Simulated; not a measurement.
**Run report: Ga7N8, nudged elastic band (part 3 of 3)**

Continued. System: Ga7N8 (defect cell, 15 atoms in the cell). Method: DFT with PBE, PAW plane waves, no spin polarisation; cutoff 420 eV, 3×3×3 k-mesh, Fermi–Dirac smearing of 0.05 eV. The structure derives from an entry of the Crystallography Open Database.

Geometry of the input (Å; fractional positions):
```
3.1740  5.4976  0.0000
-3.1740  5.4976  0.0000
0.0000  0.0000  5.1563
Ga 0.1656  0.1646  0.0066
Ga 0.3341  0.3332  0.4961
N  0.1609  0.1709  0.3877
N  0.3301  0.3334  0.8875
Ga 0.1651  0.6691  0.0028
Ga 0.3362  0.8328  0.5015
N  0.1686  0.6653  0.3798
N  0.3339  0.8300  0.8842
Ga 0.6632  0.1728  0.0066
N  0.6693  0.1673  0.3826
N  0.8365  0.3347  0.8830
Ga 0.6593  0.6685  -0.0005
Ga 0.8309  0.8335  0.4978
N  0.6695  0.6627  0.3884
N  0.8308  0.8354  0.8865
```

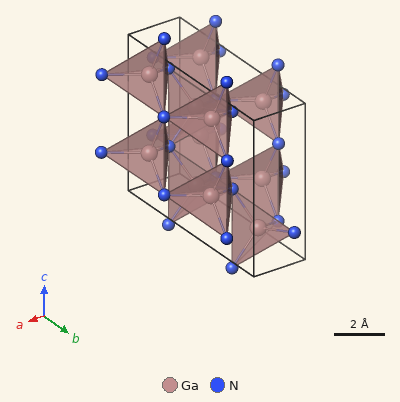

**Figure 1.** The starting structure (polyhedral view of the reduced cell, seen slightly off an axis; polyhedra are completed across the faces of the cell).

Output, continued
```
  k-point 0: bands = ["-7.5912", "-6.9516", "-6.8000", "-6.6712", "-6.5822", "-6.3273", "-6.2542", "-5.8168", "-5.6753", "-5.6534", "-5.5322", "-5.4609", "-5.3562", "-5.0487", "-5.0440", "-5.0335", "-5.0162", "-4.9774", "-4.9300", "-4.8927", "-4.8777", "-4.8605", "-4.8509", "-4.8439", "-4.8269", "-4.8197", "-4.7718", "-4.7563", "-4.7216", "-4.7157", "-4.7106", "-4.6860", "-4.6636", "-4.6503", "-4.5774", "-4.5287", "-3.7274", "-3.6524", "-3.5734", "-3.4683", "-3.1108", "-2.8182", "-2.7603", "1.6035", "1.9891", "2.2383", "2.3539", "3.0374", "3.4395", "4.2376", "4.3911", "4.7208", "5.4140", "5.7962", "5.9384", "6.1522", "6.2543", "6.7510", "7.2225", "7.3111", "7.3699", "7.8965", "7.9914", "8.1609", "8.5180", "8.8045", "9.6413", "10.5022", "12.1968", "13.3089", "13.8041", "13.8622", "14.1349", "14.3042", "14.8067", "14.9156", "15.3143", "16.2750", "16.9016", "17.2696", "17.4151"]
  k-point 1: bands = ["-7.3375", "-6.9975", "-6.7611", "-6.6247", "-6.5849", "-6.3384", "-6.2512", "-5.7905", "-5.6788", "-5.6554", "-5.5487", "-5.4444", "-5.3213", "-5.0618", "-5.0510", "-5.0330", "-5.0084", "-4.9787", "-4.9255", "-4.8965", "-4.8895", "-4.8678", "-4.8431", "-4.8312", "-4.8200", "-4.7925", "-4.7795", "-4.7536", "-4.7388", "-4.7075", "-4.7020", "-4.6822", "-4.6642", "-4.6549", "-4.5772", "-4.5358", "-4.2570", "-3.5959", "-3.5276", "-3.4103", "-3.2111", "-3.0829", "-2.8710", "1.6302", "1.8401", "1.9291", "2.2120", "2.7565", "3.1488", "4.4362", "5.6256", "5.8051", "5.9403", "6.2135", "6.2539", "6.3397", "6.4832", "6.7743", "6.9087", "7.0960", "7.3041", "7.7984", "7.9349", "8.0175", "8.1919", "8.4582", "9.5334", "11.5935", "12.3694", "12.8517", "13.1481", "13.2886", "13.8043", "14.1597", "14.5309", "15.5678", "16.1573", "16.2693", "16.5641", "16.8735", "17.3633"]
  k-point 2: bands = ["-7.4178", "-6.9527", "-6.8088", "-6.7209", "-6.5822", "-6.3376", "-6.2479", "-5.7735", "-5.6717", "-5.6533", "-5.5601", "-5.4535", "-5.3667", "-5.0283", "-5.0247", "-5.0082", "-4.9987", "-4.9674", "-4.9238", "-4.9064", "-4.8796", "-4.8611", "-4.8498", "-4.8327", "-4.8240", "-4.8117", "-4.7980", "-4.7598", "-4.7432", "-4.7395", "-4.7210", "-4.7014", "-4.6839", "-4.6624", "-4.5875", "-4.5547", "-4.3757", "-3.8687", "-3.5943", "-3.2756", "-2.9011", "-2.7824", "-2.6177", "1.8742", "2.2849", "2.5841", "2.9477", "3.2989", "3.7596", "4.0509", "4.6064", "4.6827", "5.0708", "5.3302", "5.7517", "5.9485", "6.2852", "6.5531", "6.7043", "6.9233", "7.1183", "7.5235", "7.6793", "7.8348", "8.0799", "8.7429", "9.1560", "11.9619", "12.9859", "13.6483", "14.0658", "14.3599", "14.6984", "14.9792", "15.1404", "15.2455", "15.7481", "16.2575", "16.7344", "17.0832", "17.1278"]
  k-point 13: bands = ["-7.1019", "-6.9415", "-6.7955", "-6.6714", "-6.5821", "-6.3357", "-6.2642", "-5.7366", "-5.6791", "-5.6523", "-5.5748", "-5.4348", "-5.3278", "-5.0291", "-5.0216", "-5.0034", "-4.9829", "-4.9674", "-4.9334", "-4.9104", "-4.8898", "-4.8670", "-4.8600", "-4.8243", "-4.8084", "-4.7962", "-4.7817", "-4.7678", "-4.7537", "-4.7387", "-4.7250", "-4.7107", "-4.6811", "-4.6362", "-4.5822", "-4.4827", "-4.3835", "-4.1615", "-3.7188", "-3.6701", "-3.3762", "-2.8699", "-2.7730", "2.3039", "2.5256", "2.9331", "3.1819", "3.7815", "3.8814", "4.2953", "4.4191", "5.0968", "5.3201", "5.5863", "5.7029", "5.8669", "6.3501", "6.4664", "6.5989", "6.7449", "6.8442", "7.0813", "7.4147", "7.7448", "7.8655", "8.4171", "9.1821", "12.7200", "13.3602", "14.0941", "14.1732", "14.5035", "15.0471", "15.1922", "15.4720", "15.7775", "15.9753", "16.1114", "16.2796", "16.5492", "16.7930"]
this run last wrote the band of iteration 23 to [file]
--- NEB band (5 images, 23 band iterations, 744 SCF iterations, 80 more in tests of the images' electronic states and relaxations of end points) ---
  forward barrier  = 1.320392 eV
  backward barrier = 1.320394 eV
  lagrangian_above_aufbau_ev (what the smearing adds, to first order; not taken off the barriers): saddle image -0.020134 eV, end points -0.034979 and -0.034931 eV
  climbing image's point = of an order that was not read
  energies are F+E_penalty+E_count in eV, relative to image 0
  image     s (Å)  Δ vs image 0  max|band force component| (eV/Å)
      0    0.0000      0.000000                                 —
      1    0.6175      0.457633                          1.806e-2
  *   2    1.2351      1.320392                          2.945e-2
      3    3.1602     -0.452727                          1.305e-2
      4    5.0852     -0.000002                                 —
  climbing-image geometry (image 2):
  cell:  # Å, volume = 179.9471 Å³
    - [3.17401514, 5.49755549, 0.0]
    - [-3.17401514, 5.49755549, 0.0]
    - [0.0, 0.0, 5.156278]
  atoms:
    - { symbol: Ga, position: [0.17748669986055737, 0.15046566208123568, -0.0005980321713168343] }
    - { symbol: Ga, position: [0.3547038047884264, 0.32748741273176224, 0.5043355644928775] }
    - { symbol: N, position: [0.26274975106435244, 0.11123282338920888, 0.36142852322401425] }
    - { symbol: N, position: [0.33662872726399584, 0.32566621800041684, 0.8780121285811039] }
    - { symbol: Ga, position: [0.1503961239682704, 0.6558630284203543, 0.004654346195973137] }
    - { symbol: Ga, position: [0.30516659540682545, 0.8221616660638487, 0.5089488683765402] }
    - { symbol: N, position: [0.13235422676059072, 0.6627744116067507, 0.3810493012752588] }
    - { symbol: N, position: [0.320093615393514, 0.8165124493855037, 0.8806488206883194] }
    - { symbol: Ga, position: [0.671085105510856, 0.16365933899828716, 0.003563673203053236] }
    - { symbol: N, position: [0.6751138001303962, 0.24150297750271418, 0.3811697342269291] }
    - { symbol: N, position: [0.8465453045556817, 0.31523784070668154, 0.8939164245768245] }
    - { symbol: Ga, position: [0.6517851588452408, 0.6422602220069817, 0.006532745864981772] }
    - { symbol: Ga, position: [0.8223282641850242, 0.758559455548544, 0.5220055985184684] }
    - { symbol: N, position: [0.6381520116559113, 0.6096467951497068, 0.38091378664029074] }
    - { symbol: N, position: [0.8107623306103584, 0.8233534434080043, 0.8895735213066825] }
```

The last band as extended XYZ (Å, eV, eV/Å)
```
15
Lattice="3.1740 5.4976 0.0000 -3.1740 5.4976 0.0000 0.0000 0.0000 5.1563" Properties=species:S:1:pos:R:3:forces:R:3 image=0 energy=-29553.04901
Ga   -0.0028    1.8314    0.0081   -0.0001   0.0014   0.0012
Ga   -0.0330    3.6797    2.6296   -0.0010   0.0018   0.0005
N     0.1519    1.9207    1.9172    0.0015   0.0004  -0.0006
N    -0.0150    3.6693    4.5427    0.0015   0.0001   0.0003
Ga   -1.5912    4.5795    0.0244   -0.0005  -0.0018  -0.0014
Ga   -1.5913    6.3784    2.6293    0.0004  -0.0016   0.0010
N    -1.5911    4.5792    1.9602    0.0006   0.0011  -0.0008
N    -1.5914    6.3996    4.5422    0.0002   0.0001   0.0037
Ga    1.5827    4.5777    0.0087    0.0003  -0.0009  -0.0011
N     1.5829    4.3996    1.9178   -0.0011  -0.0025  -0.0017
N     1.5826    6.4119    4.7048   -0.0002  -0.0005  -0.0015
Ga   -0.0060    7.3290    0.0081    0.0003   0.0017   0.0010
Ga    0.0248    9.1775    2.6297    0.0005   0.0009   0.0005
N    -0.1608    7.4186    1.9171   -0.0015  -0.0001   0.0002
N     0.0064    9.1670    4.5428   -0.0009  -0.0001  -0.0012
15
Lattice="3.1740 5.4976 0.0000 -3.1740 5.4976 0.0000 0.0000 0.0000 5.1563" Properties=species:S:1:pos:R:3:forces:R:3 image=1 energy=-29552.59137
Ga    0.0568    1.8413   -0.0154   -0.0059  -0.0203  -0.0332
Ga    0.0376    3.7608    2.6152   -0.0804  -0.1029   0.0521
N     0.3821    2.0351    1.8695   -0.2085  -0.2027   0.0200
N     0.0130    3.6821    4.5361    0.0101  -0.0106   0.0319
Ga   -1.6265    4.4796    0.0225    0.0103   0.0044  -0.0020
Ga   -1.6327    6.2468    2.6296    0.1100  -0.0001   0.0260
N    -1.6522    4.4431    1.9645    0.1863   0.0795   0.0009
N    -1.5928    6.3032    4.5420    0.0291   0.0283   0.0038
Ga    1.6056    4.6015    0.0315    0.0633  -0.0851   0.0421
N     1.5814    4.6894    1.9785    0.7226  -1.2426   0.0375
N     1.6528    6.4192    4.6461   -0.0186  -0.0356   0.1103
Ga    0.0093    7.1993    0.0249    0.0144   0.1262  -0.0174
Ga    0.0053    8.9562    2.6272   -0.5421   0.6903  -0.1933
N    -0.0535    7.1339    1.9574   -0.3673   0.7079  -0.0244
N    -0.0418    9.0499    4.5674    0.0769   0.0634  -0.0540
15
Lattice="3.1740 5.4976 0.0000 -3.1740 5.4976 0.0000 0.0000 0.0000 5.1563" Properties=species:S:1:pos:R:3:forces:R:3 image=2 energy=-29551.72862
Ga    0.0858    1.8029   -0.0031   -0.0015   0.0032   0.0025
Ga    0.0864    3.7504    2.6005   -0.0215  -0.0013   0.0008
N     0.4809    2.0560    1.8636    0.0306   0.0150   0.0065
N     0.0348    3.6410    4.5273   -0.0002   0.0047   0.0016
Ga   -1.6044    4.4325    0.0240    0.0004  -0.0039  -0.0001
Ga   -1.6409    6.1975    2.6243   -0.0100  -0.0193   0.0046
N    -1.6836    4.3713    1.9648    0.0042  -0.0101  -0.0050
N    -1.5756    6.2486    4.5409   -0.0001  -0.0008  -0.0093
Ga    1.6106    4.5891    0.0184   -0.0027   0.0072   0.0037
N     1.3763    5.0392    1.9654   -0.0025  -0.0016  -0.0035
N     1.6864    6.3870    4.6093    0.0079  -0.0045   0.0038
Ga    0.0302    7.1141    0.0337   -0.0054   0.0004   0.0116
Ga    0.2024    8.6910    2.6916   -0.0084   0.0170   0.0057
N     0.0905    6.8598    1.9641    0.0113  -0.0053  -0.0106
N    -0.0400    8.9836    4.5869   -0.0019  -0.0008  -0.0124
15
Lattice="3.1740 5.4976 0.0000 -3.1740 5.4976 0.0000 0.0000 0.0000 5.1563" Properties=species:S:1:pos:R:3:forces:R:3 image=3 energy=-29553.50174
Ga    0.0753    1.8976    0.0489   -0.0110   0.0152   0.0094
Ga    0.2710    3.7789    2.6126    0.0139   0.0086   0.0032
N     0.2027    1.9131    1.9898   -0.0486  -0.0145   0.0116
N     0.0677    3.7351    4.5441   -0.0022   0.0137  -0.0017
Ga   -1.6399    4.4107    0.1217   -0.0063   0.0111   0.0156
Ga   -1.7648    6.0210    2.6805   -0.0165  -0.0023   0.0093
N    -1.6203    4.1251    2.0860    0.0052  -0.0111   0.0045
N    -1.6422    6.2635    4.6036   -0.0120   0.0130   0.0001
Ga    1.6224    4.8154   -0.1342   -0.0048   0.0309  -0.0069
N     0.9881    5.3117    1.7087   -0.0482   0.0196  -0.0275
N     1.5986    6.7002    4.4288   -0.0155   0.0436  -0.0253
Ga   -0.1017    7.3009    0.0131   -0.0160   0.0230   0.0103
Ga    1.4429    7.6607    2.7133    0.1619  -0.1553   0.0044
N     0.1546    6.4208    1.8461    0.0080  -0.0228  -0.0184
N    -0.1193    9.1318    4.7631   -0.0079   0.0269   0.0115
15
Lattice="3.1740 5.4976 0.0000 -3.1740 5.4976 0.0000 0.0000 0.0000 5.1563" Properties=species:S:1:pos:R:3:forces:R:3 image=4 energy=-29553.04901
Ga   -0.0045    1.8333    0.0284   -0.0014   0.0001  -0.0045
Ga   -0.0045    3.6325    2.6333    0.0005  -0.0009   0.0024
N    -0.0046    1.8334    1.9639    0.0008   0.0001   0.0024
N    -0.0047    3.6534    4.5464   -0.0002   0.0007   0.0009
Ga   -1.5904    4.5827    0.0122    0.0019   0.0011  -0.0011
Ga   -1.6207    6.4312    2.6336   -0.0021   0.0008   0.0009
N    -1.4353    4.6724    1.9211   -0.0002  -0.0010  -0.0004
N    -1.6024    6.4206    4.5465    0.0004  -0.0006   0.0006
Ga    1.5807    4.5830    0.0123   -0.0001   0.0002  -0.0023
N     1.4264    4.6723    1.9213   -0.0011  -0.0004  -0.0002
N     1.5932    6.4208    4.5464   -0.0005  -0.0003   0.0013
Ga   -0.0047    7.3290    0.0122    0.0002  -0.0021  -0.0009
Ga    1.6116    6.4314    2.6334    0.0008  -0.0006   0.0027
N    -0.0046    7.1494    1.9211    0.0005   0.0021  -0.0012
N    -0.0049    9.1632    4.7086    0.0006   0.0007  -0.0008
```

Key numbers

| quantity | value |
| --- | --- |
| outcome | converged |
| highest image above the start | 1.320 eV |
| highest image above the end | 1.320 eV |
| electrons treated | 131 |
| hardware | 4 threads of Arm Neoverse V1, 24 GiB of memory available, shared host |
| wall time | 13 min (CPU time 41 min) |
| peak memory | 1.2 GiB |

The cell holds an odd number of electrons but the run has no spin polarisation. Whether the highest image is a saddle point, and of what order, was not checked.
